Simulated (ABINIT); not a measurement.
## Effective mass calculation of CaO (part 2 of 2)

Continued. System: CaO (2 atoms in the cell). Method: Kohn-Sham DFT of a periodic cell, LDA, PseudoDojo NC SR LDA v0.4.1 standard, no spin polarisation (ABINIT 10.8.3); cutoff 952.4 eV, 7×7×7 k-mesh, fixed occupations. The structure derives from a Materials Project entry.

Geometry of the input (Å; fractional positions):
```
0.0000  2.4036  2.4036
2.4036  0.0000  2.4036
2.4036  2.4036  0.0000
Ca 0.0000  0.0000  0.0000
O  0.5000  0.5000  0.5000
```

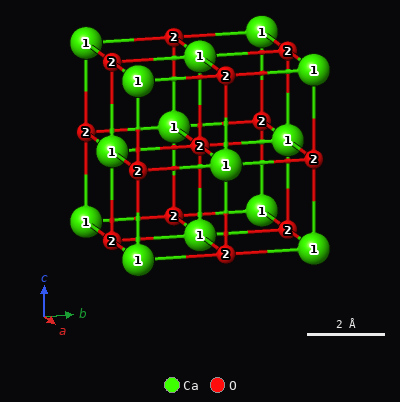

Fig. 1: The structure as given in the input (ball-and-stick view of the cell 4 times as large as that of the calculation, set on its symmetry axes, seen slightly off an axis; atoms are numbered from 1 in the order of the input).

Log, continued:
```
--------------------------------------------------------------------------------

================================================================================
 Non-SCF case, kpt    1 (  0.00000  0.00000  0.00000), residuals and eigenvalues=
  6.76E-21  1.60E-21  1.52E-21  4.07E-21  3.13E-21  3.30E-21  7.30E-21  5.39E-21
  6.47E-21  3.44E-21  4.52E-21  3.75E-21  3.80E-19  2.05E-19
 -1.1944E+00 -4.9576E-01 -4.9576E-01 -4.9576E-01 -3.8641E-01  1.7086E-01
  1.7086E-01  1.7086E-01  3.3922E-01  3.9609E-01  3.9609E-01  3.9609E-01
  4.5314E-01  4.5314E-01
 Non-SCF case, kpt    2 (  0.50000  0.50000  0.00000), residuals and eigenvalues=
  7.05E-21  9.92E-21  6.40E-21  3.46E-21  8.89E-21  2.78E-21  4.20E-21  5.58E-21
  3.56E-21  3.93E-21  5.57E-21  9.35E-21  8.24E-21  7.58E-21
 -1.1892E+00 -5.1903E-01 -5.0455E-01 -5.0455E-01 -3.7722E-01  1.2270E-01
  1.5703E-01  1.5703E-01  2.9920E-01  4.6574E-01  4.9721E-01  5.2123E-01
  5.2123E-01  5.7654E-01

--- !ResultsGS
iteration_state: {dtset: 2, }
comment   : Summary of ground state results
lattice_vectors:
- [  0.0000000,   4.5420620,   4.5420620, ]
- [  4.5420620,   0.0000000,   4.5420620, ]
- [  4.5420620,   4.5420620,   0.0000000, ]
lattice_lengths: [   6.42345,    6.42345,    6.42345, ]
lattice_angles: [ 60.000,  60.000,  60.000, ] # degrees, (23, 13, 12)
lattice_volume:   1.8740845E+02
convergence: {deltae:  0.000E+00, res2:  0.000E+00, residm:  9.921E-21, diffor:  0.000E+00, }
etotal    :  -5.53315824E+01
entropy   :   0.00000000E+00
fermie    :   1.70860888E-01
cartesian_stress_tensor: null
pressure_GPa: null
xred      :
- [  0.0000E+00,   0.0000E+00,   0.0000E+00, Ca]
- [  5.0000E-01,   5.0000E-01,   5.0000E-01,  O]
cartesian_forces: null
force_length_stats: {min: null, max: null, mean: null, }
...

 Integrated electronic density in atomic spheres:
 ------------------------------------------------
 Atom  Sphere_radius  Integrated_density
    1        2.00000          7.63504289
    2        2.00000          6.12466930
================================================================================

 ----iterations are completed or convergence reached----

 Mean square residual over all n,k,spin=   50.809E-22; max=  99.213E-22
 reduced coordinates (array xred) for    2 atoms
       0.000000000000      0.000000000000      0.000000000000
       0.500000000000      0.500000000000      0.500000000000

 cartesian coordinates (angstrom) at end:
    1      0.00000000000000     0.00000000000000     0.00000000000000
    2      2.40355569435655     2.40355569435655     2.40355569435655
 length scales=  1.000000000000  1.000000000000  1.000000000000 bohr
              =  0.529177210544  0.529177210544  0.529177210544 angstroms
 Eigenvalues (hartree) for nkpt=   2  k points:
 kpt#   1, nband= 14, wtk=  1.00000, kpt=  0.0000  0.0000  0.0000 (reduced coord)
  -1.19438   -0.49576   -0.49576   -0.49576   -0.38641    0.17086    0.17086    0.17086
   0.33922    0.39609    0.39609    0.39609    0.45314    0.45314
 kpt#   2, nband= 14, wtk=  1.00000, kpt=  0.5000  0.5000  0.0000 (reduced coord)
  -1.18917   -0.51903   -0.50455   -0.50455   -0.37722    0.12270    0.15703    0.15703
   0.29920    0.46574    0.49721    0.52123    0.52123    0.57654

================================================================================
== DATASET  3 ==================================================================

--- !DatasetInfo
iteration_state: {dtset: 3, }
dimensions: {natom: 2, nkpt: 2, mband: 14, nsppol: 1, nspinor: 1, nspden: 1, mpw: 1868, }
cutoff_energies: {ecut:  35.0, pawecutdg:  -1.0, }
electrons: {nelect:   1.60000000E+01, charge:   0.00000000E+00, occopt:   1.00000000E+00, tsmear:   1.00000000E-02, }
meta: {optdriver: 1, rfelfd: 2, }
...

 mkfilename : getwfk/=0, take file _WFK from output of DATASET   2.

 mkfilename : getden/=0, take file _DEN from output of DATASET   1.

 Exchange-correlation functional for the present dataset will be:
  LDA: Perdew-Wang 92 LSD fit to Ceperley-Alder data - ixc=7
  J.P.Perdew and Y.Wang, PRB 45, 13244 (1992)

 Real(R)+Recip(G) space primitive vectors, cartesian coordinates (Bohr,Bohr^-1):
 R(1)=  0.0000000  4.5420620  4.5420620  G(1)= -0.1100822  0.1100822  0.1100822
 R(2)=  4.5420620  0.0000000  4.5420620  G(2)=  0.1100822 -0.1100822  0.1100822
 R(3)=  4.5420620  4.5420620  0.0000000  G(3)=  0.1100822  0.1100822 -0.1100822
 Unit cell volume ucvol=  1.8740845E+02 bohr^3
 Angles (23,13,12)=  6.00000000E+01  6.00000000E+01  6.00000000E+01 degrees
 setup1 : take into account q-point for computing boxcut.

 getcut: wavevector=  0.0000  0.0000  0.0000  ngfft=  36  36  36
         ecut(hartree)=     35.000   => boxcut(ratio)=   2.10443

--- Pseudopotential description ------------------------------------------------
- pspini: atom type   1  psp file is ./Ca.upf
  20.00000  10.00000  180309                  znucl, zion, pspdat
12 -1012 2 -1 1724                            pspcod,pspxc,lmax,lloc,mmax
     nproj     2     2     2

- pspini: atom type   2  psp file is ./O.upf
   8.00000   6.00000  201201                  znucl, zion, pspdat
12 -1012 2 -1 926                             pspcod,pspxc,lmax,lloc,mmax
     nproj     2     2     1

--------------------------------------------------------------------------------

 ==>  initialize data related to q vector <==

 The list of irreducible perturbations for this q vector is:
    1)    idir= 1    ipert=   3
    2)    idir= 2    ipert=   3
    3)    idir= 3    ipert=   3

================================================================================

--------------------------------------------------------------------------------
 Perturbation wavevector (in red.coord.)   0.000000  0.000000  0.000000
 Perturbation : derivative vs k along direction   1
 The set of symmetries contains only one element for this perturbation.
 symkpt : not enough symmetry to change the number of k points.

--------------------------------------------------------------------------------

--------------------------------------------------------------------------------

 Initialisation of the first-order wave-functions :
  ireadwf=   0

--- !BeginCycle
iteration_state: {dtset: 3, }
solver: {iscf: -3, nstep: 200, nline: 4, wfoptalg: 0, }
tolerances: {tolwfr: 1.00E-20, }
...

     iter   2DEtotal(Ha)        deltaE(Ha) residm    vres2
-ETOT  1  -28.865625674324     -2.887E+01 7.345E-02 0.000E+00
 ETOT  2  -28.874623503276     -8.998E-03 4.396E-04 0.000E+00
 ETOT  3  -28.874646062805     -2.256E-05 6.120E-06 0.000E+00
 ETOT  4  -28.874646152520     -8.972E-08 6.865E-08 0.000E+00
 ETOT  5  -28.874646152946     -4.256E-10 9.314E-10 0.000E+00
 ETOT  6  -28.874646152948     -2.107E-12 1.185E-11 0.000E+00
 ETOT  7  -28.874646152948     -1.243E-13 2.098E-13 0.000E+00
 ETOT  8  -28.874646152948      1.066E-14 3.191E-15 0.000E+00
 ETOT  9  -28.874646152948      3.908E-14 5.999E-17 0.000E+00
 ETOT 10  -28.874646152948     -3.553E-15 1.089E-18 0.000E+00
 ETOT 11  -28.874646152948      1.421E-14 2.196E-20 0.000E+00
 ETOT 12  -28.874646152948     -1.421E-14 9.470E-21 0.000E+00

 At SCF step   12   max residual=  9.47E-21 < tolwfr=  1.00E-20 =>converged.
================================================================================

 ----iterations are completed or convergence reached----

 Mean square residual over all n,k,spin=   46.271E-22; max=  94.703E-22
 dfpt_looppert : ek2=    4.5926660138E+01
          f-sum rule ratio=    1.3788022291E+00
 Expectation of eigenvalue derivatives (hartree) for nkpt=   2  k points:
  (in case of degenerate eigenvalues, averaged derivative)
 kpt#   1, nband= 14, wtk=  0.50000, kpt=  0.0000  0.0000  0.0000 (reduced coord)
   0.00000   -0.00000   -0.00000   -0.00000    0.00000   -0.00000   -0.00000   -0.00000
   0.00000    0.00000    0.00000    0.00000    0.00000    0.00000
 prteigrs : prtvol=0 or 1, do not print more k-points.

 2DEtotal=   -0.2887464615E+02 Ha. Also 2DEtotal=   -0.785719149184E+03 eV
    (  non-var. 2DEtotal :   -2.8874646153E+01 Ha)

--------------------------------------------------------------------------------
 Perturbation wavevector (in red.coord.)   0.000000  0.000000  0.000000
 Perturbation : derivative vs k along direction   2
 The set of symmetries contains only one element for this perturbation.
 symkpt : not enough symmetry to change the number of k points.

--------------------------------------------------------------------------------

--------------------------------------------------------------------------------

 Initialisation of the first-order wave-functions :
  ireadwf=   0

--- !BeginCycle
iteration_state: {dtset: 3, }
solver: {iscf: -3, nstep: 200, nline: 4, wfoptalg: 0, }
tolerances: {tolwfr: 1.00E-20, }
...

     iter   2DEtotal(Ha)        deltaE(Ha) residm    vres2
-ETOT  1  -28.865890943902     -2.887E+01 7.345E-02 0.000E+00
 ETOT  2  -28.874623447281     -8.733E-03 4.396E-04 0.000E+00
 ETOT  3  -28.874646062281     -2.262E-05 6.120E-06 0.000E+00
 ETOT  4  -28.874646152370     -9.009E-08 6.865E-08 0.000E+00
 ETOT  5  -28.874646152797     -4.264E-10 9.314E-10 0.000E+00
 ETOT  6  -28.874646152799     -2.153E-12 1.185E-11 0.000E+00
 ETOT  7  -28.874646152799      3.553E-14 2.312E-13 0.000E+00
 ETOT  8  -28.874646152799     -2.132E-14 3.220E-15 0.000E+00
 ETOT  9  -28.874646152799     -2.842E-14 7.175E-17 0.000E+00
 ETOT 10  -28.874646152799      3.553E-15 1.179E-18 0.000E+00
 ETOT 11  -28.874646152799      0.000E+00 2.841E-20 0.000E+00
 ETOT 12  -28.874646152799      1.066E-14 8.576E-21 0.000E+00

 At SCF step   12   max residual=  8.58E-21 < tolwfr=  1.00E-20 =>converged.
================================================================================

 ----iterations are completed or convergence reached----

 Mean square residual over all n,k,spin=   50.306E-22; max=  85.762E-22
 dfpt_looppert : ek2=    4.5926660138E+01
          f-sum rule ratio=    1.3788022291E+00
 Expectation of eigenvalue derivatives (hartree) for nkpt=   2  k points:
  (in case of degenerate eigenvalues, averaged derivative)
 kpt#   1, nband= 14, wtk=  0.50000, kpt=  0.0000  0.0000  0.0000 (reduced coord)
   0.00000    0.00000    0.00000    0.00000   -0.00000    0.00000    0.00000    0.00000
   0.00000    0.00000    0.00000    0.00000   -0.00000   -0.00000
 prteigrs : prtvol=0 or 1, do not print more k-points.

 2DEtotal=   -0.2887464615E+02 Ha. Also 2DEtotal=   -0.785719149180E+03 eV
    (  non-var. 2DEtotal :   -2.8874646153E+01 Ha)

--------------------------------------------------------------------------------
 Perturbation wavevector (in red.coord.)   0.000000  0.000000  0.000000
 Perturbation : derivative vs k along direction   3
 The set of symmetries contains only one element for this perturbation.
 symkpt : not enough symmetry to change the number of k points.

--------------------------------------------------------------------------------

--------------------------------------------------------------------------------

 Initialisation of the first-order wave-functions :
  ireadwf=   0

--- !BeginCycle
iteration_state: {dtset: 3, }
solver: {iscf: -3, nstep: 200, nline: 4, wfoptalg: 0, }
tolerances: {tolwfr: 1.00E-20, }
...

     iter   2DEtotal(Ha)        deltaE(Ha) residm    vres2
-ETOT  1  -28.865625684436     -2.887E+01 8.222E-02 0.000E+00
 ETOT  2  -28.874623502422     -8.998E-03 1.912E-04 0.000E+00
 ETOT  3  -28.874646061944     -2.256E-05 3.195E-06 0.000E+00
 ETOT  4  -28.874646151659     -8.972E-08 9.869E-09 0.000E+00
 ETOT  5  -28.874646152084     -4.255E-10 2.340E-10 0.000E+00
 ETOT  6  -28.874646152086     -2.263E-12 9.713E-13 0.000E+00
 ETOT  7  -28.874646152086      6.750E-14 5.503E-14 0.000E+00
 ETOT  8  -28.874646152086     -1.066E-14 4.212E-16 0.000E+00
 ETOT  9  -28.874646152086      0.000E+00 1.282E-17 0.000E+00
 ETOT 10  -28.874646152086      3.553E-15 1.551E-19 0.000E+00
 ETOT 11  -28.874646152086     -1.066E-14 9.469E-21 0.000E+00

 At SCF step   11   max residual=  9.47E-21 < tolwfr=  1.00E-20 =>converged.
================================================================================

 ----iterations are completed or convergence reached----

 Mean square residual over all n,k,spin=   44.691E-22; max=  94.692E-22
 dfpt_looppert : ek2=    4.5926660138E+01
          f-sum rule ratio=    1.3788022291E+00
 Expectation of eigenvalue derivatives (hartree) for nkpt=   2  k points:
  (in case of degenerate eigenvalues, averaged derivative)
 kpt#   1, nband= 14, wtk=  0.50000, kpt=  0.0000  0.0000  0.0000 (reduced coord)
  -0.00000    0.00000    0.00000    0.00000    0.00000    0.00000    0.00000    0.00000
   0.00000   -0.00000   -0.00000   -0.00000   -0.00000   -0.00000
 prteigrs : prtvol=0 or 1, do not print more k-points.

 2DEtotal=   -0.2887464615E+02 Ha. Also 2DEtotal=   -0.785719149160E+03 eV
    (  non-var. 2DEtotal :   -2.8874646152E+01 Ha)

 CALCULATION OF EFFECTIVE MASSES
 NOTE : Additional infos (eff. mass eigenvalues, eigenvectors and, if degenerate, average mass) are available in stdout.

 COMMENTS:
 - At k-point ( 0.000, 0.000, 0.000), bands     6 through     8
   are DEGENERATE (effective mass tensor is therefore not defined).
   See Section IIIB Eqs. (67)-(70) and Appendix E of PRB 93 205147 (2016).
 - Angular average effective mass for Frohlich model is to be averaged over degenerate bands. See later.
 - Associated theta integrals calculated with ntheta=    100 points.

 K-point ( 0.000, 0.000, 0.000) | band =     6
 Transport equivalent effective mass tensor:
             -0.4391008749             -0.0000000000              0.0000000000
             -0.0000000000             -0.4391008748              0.0000000000
              0.0000000000              0.0000000000             -0.4391008748
 Transport equivalent effective mass tensor eigenvalues:
             -0.4391008749             -0.4391008748             -0.4391008748
 Angular average effective mass 1/(<1/m>)=  -0.4042475130
 Angular average effective mass for Frohlich model (<m**0.5>)**2=  -0.4065727479
 Effective masses along directions: (cart. coord. / red. coord. -> eff. mass)
    1:   1.000000  0.000000  0.000000 /   0.000000  0.707107  0.707107 ->  -0.3413101970
    2:   0.000000  1.000000  0.000000 /   0.707107  0.000000  0.707107 ->  -0.3413101969
    3:   0.000000  0.000000  1.000000 /   0.707107  0.707107  0.000000 ->  -0.3413101969
    4:   0.707107  0.707107  0.000000 /   0.408248  0.408248  0.816497 ->  -0.4308435669
    5:   0.577350  0.577350  0.577350 /   0.577350  0.577350  0.577350 ->  -0.4721267339

 K-point ( 0.000, 0.000, 0.000) | band =     7
 Transport equivalent effective mass tensor:
             -2.9760181990             -0.0000000001             -0.0000000000
             -0.0000000001             -2.9760619101              0.0000000001
             -0.0000000000              0.0000000001             -2.9768170552
 Transport equivalent effective mass tensor eigenvalues:
             -2.9768170552             -2.9760619101             -2.9760181990
 Angular average effective mass 1/(<1/m>)=  -1.3805287966
 Angular average effective mass for Frohlich model (<m**0.5>)**2=  -1.4487335916
 Effective masses along directions: (cart. coord. / red. coord. -> eff. mass)
    1:   1.000000  0.000000  0.000000 /   0.000000  0.707107  0.707107 ->  -2.7760042018
    2:   0.000000  1.000000  0.000000 /   0.707107  0.000000  0.707107 ->  -2.7760042013
    3:   0.000000  0.000000  1.000000 /   0.707107  0.707107  0.000000 ->  -2.7760042015
    4:   0.707107  0.707107  0.000000 /   0.408248  0.408248  0.816497 ->  -1.0318979722
    5:   0.577350  0.577350  0.577350 /   0.577350  0.577350  0.577350 ->  -1.3052523576

 K-point ( 0.000, 0.000, 0.000) | band =     8
 Transport equivalent effective mass tensor:
             -3.9420993398              0.0000000001             -0.0000000000
              0.0000000001             -3.9421652077              0.0000000001
             -0.0000000000              0.0000000001             -3.9411081520
 Transport equivalent effective mass tensor eigenvalues:
             -3.9421652077             -3.9420993398             -3.9411081520
 Angular average effective mass 1/(<1/m>)=  -2.2111468097
 Angular average effective mass for Frohlich model (<m**0.5>)**2=  -2.2781626382
 Effective masses along directions: (cart. coord. / red. coord. -> eff. mass)
    1:   1.000000  0.000000  0.000000 /   0.000000  0.707107  0.707107 ->  -2.7760042019
    2:   0.000000  1.000000  0.000000 /   0.707107  0.000000  0.707107 ->  -2.7760042019
    3:   0.000000  0.000000  1.000000 /   0.707107  0.707107  0.000000 ->  -2.7760042021
    4:   0.707107  0.707107  0.000000 /   0.408248  0.408248  0.816497 ->  -2.7760042016
    5:   0.577350  0.577350  0.577350 /   0.577350  0.577350  0.577350 ->  -1.3052523577

 Angular average effective mass for Frohlich model, averaged over degenerate bands.
 Value of     (<<m**0.5>>)**2 =     1.247408E+00
 Absolute Value of <<m**0.5>> =     1.116874E+00

 K-point ( 0.500, 0.500, 0.000) | band =     9
 Effective mass tensor:
              0.4255239209              0.0000000000              0.0000000000
              0.0000000000              0.4255239210             -0.0000000000
              0.0000000000             -0.0000000000              1.3997202656
 Effective mass tensor eigenvalues:
              0.4255239209              0.4255239210              1.3997202656
 Angular average effective mass 1/(<1/m>)=   0.5540660660
 Angular average effective mass for Frohlich model (<m**0.5>)**2=   0.5953485380
 Effective masses along directions: (cart. coord. / red. coord. -> eff. mass)
    1:   1.000000  0.000000  0.000000 /   0.000000  0.707107  0.707107 ->   0.4255239209
    2:   0.000000  1.000000  0.000000 /   0.707107  0.000000  0.707107 ->   0.4255239210
    3:   0.000000  0.000000  1.000000 /   0.707107  0.707107  0.000000 ->   1.3997202656
    4:   0.707107  0.707107  0.000000 /   0.408248  0.408248  0.816497 ->   0.4255239210
    5:   0.577350  0.577350  0.577350 /   0.577350  0.577350  0.577350 ->   0.5540660660

 END OF EFFECTIVE MASSES SECTION

================================================================================

 ---- first-order wavefunction calculations are completed ----

 Total localisation tensor (bohr^2) in cartesian coordinates
  WARNING : still subject to testing - especially symmetries.
      direction              matrix element
   alpha     beta       real part   imaginary part
     1        1       1.9766462132    0.0000000000
     1        2       0.9883231066    0.0000000000
     1        3       0.9883231067   -0.0000000000
     2        1       0.9883231066    0.0000000000
     2        2       1.9766462133   -0.0000000000
     2        3       0.9883231067   -0.0000000000
     3        1       0.9883231067   -0.0000000000
     3        2       0.9883231067   -0.0000000000
     3        3       1.9766462134   -0.0000000000

 respfn : d/dk was computed, but no 2DTE, so no DDB output.

== END DATASET(S) ==============================================================
================================================================================

 -outvars: echo values of variables after computation  --------
            acell      1.0000000000E+00  1.0000000000E+00  1.0000000000E+00 Bohr
           etotal1    -5.5331582369E+01
           etotal3    -2.8874646152E+01
            fcart1    -0.0000000000E+00 -0.0000000000E+00 -0.0000000000E+00
                      -0.0000000000E+00 -0.0000000000E+00 -0.0000000000E+00
            rprim      0.0000000000E+00  4.5420619907E+00  4.5420619907E+00
                       4.5420619907E+00  0.0000000000E+00  4.5420619907E+00
                       4.5420619907E+00  4.5420619907E+00  0.0000000000E+00
           strten1     2.8214185366E-04  2.8214185366E-04  2.8214185366E-04
                       0.0000000000E+00  0.0000000000E+00  0.0000000000E+00
           xangst      0.0000000000E+00  0.0000000000E+00  0.0000000000E+00
                       2.4035556944E+00  2.4035556944E+00  2.4035556944E+00
             xred      0.0000000000E+00  0.0000000000E+00  0.0000000000E+00
                       5.0000000000E-01  5.0000000000E-01  5.0000000000E-01
 Calculation completed.
```

Results in brief:

| quantity | value |
| --- | --- |
| outcome | converged |
| space group (tolerance 0.01 Å) | Fm-3m (225) |
| electrons treated | 16 |
| free energy | −1505.6491 eV |
| Fermi energy of the self-consistent step | 4.649 eV |
| pressure | −8.30 GPa |
| largest force (length of the vector) | under 0.001 eV/Å |

Notes:

Points of doubt noted for this run: cutoff too low for stress. The cell is under a tension of 8.3 GPa at this level, so it is not at its volume of zero pressure.

Hardware: one thread of Arm Neoverse V1. The host was shared with other jobs.
